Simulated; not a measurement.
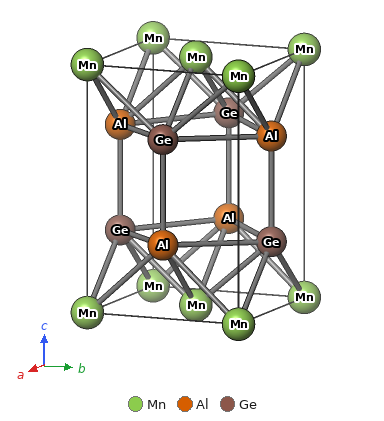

Shown here is a ball-and-stick view of the crystal, taken slightly off an axis. Lines trace the edges of the conventional unit cell.

What is the formula unit?

Answer. MnAlGe. The cell holds 2 Mn, 2 Al, 2 Ge, counting shared atoms by their share.

What is the Hermann-Mauguin symbol of the space group?

Answer. P4/nmm (No. 129), with Mn on 2a, Al on 2c and Ge on 2c.

What structure family is shown?

Answer. PbFCl type.

How do the bonded atoms link up through the crystal?

Answer. The bonds build a three-dimensional framework.

The initial geometry was a structure based on an entry of the Crystallography Open Database. It was relaxed at fixed volume with DFT PBE, scalar-relativistic, plane waves, PAW.

At this level of theory the cell isn't at rest (compressed, at 14 GPa), so its distances can differ from those at equilibrium, the more so the softer the solid.

Time and hardware: the PBE fixed-volume relaxation behind this (6 atoms in its input) needed 82 s of wall time on one thread (processor not recorded). The program was a development build.
